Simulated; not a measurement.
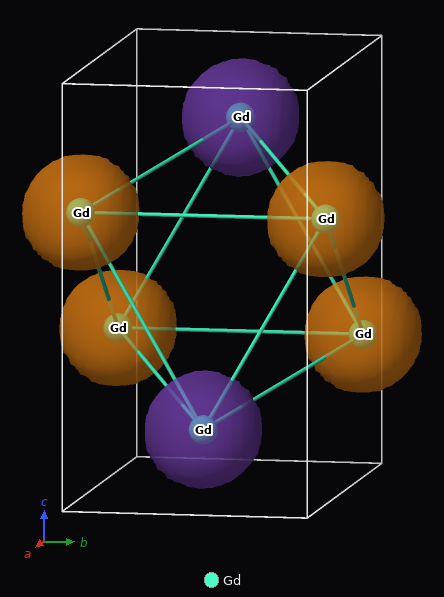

Figure 1: Gd. Isosurfaces of the magnetisation density (up minus down) at +0.3 (orange) and −0.3 e/Å³ (purple), seen slightly off an axis. Sticks mark near contacts.

Space group P6₃/mmc (the run itself found Pmma); spin-polarised.

Level of theory: DFT, PBE, PAW with the program's default frozen-core files, scalar-relativistic.

In a PAW calculation such maps are meaningful between the atoms, not at the nuclei.

```
Gd
1.0
     0.00000    0.00000    5.78260
     3.63600    0.00000    0.00000
     0.00000    6.29774    0.00000
Gd
4
Direct
  0.25000 0.00000 0.33333
  0.25000 0.50000 0.83333
  0.75000 0.50000 0.16667
  0.75000 0.00000 0.66667
```

> Describe the spin distribution.

The largest spin moments sit on Gd: +7.2 μB (×2) and −7.2 μB (×2) in one cell of 4 atoms: antiferromagnetic in this solution, which needn't be the ground state, with some nearest magnetic neighbours parallel and some opposed. The cell of the calculation (4 atoms) carries 0.0 μB of net spin moment.

Cost: a run of the calculation behind this (4 atoms in its input) took 44 s of wall time on 2 threads of Arm Neoverse V2, with a peak memory of 0.74 GiB. The host was shared with other jobs. The program was a development build.
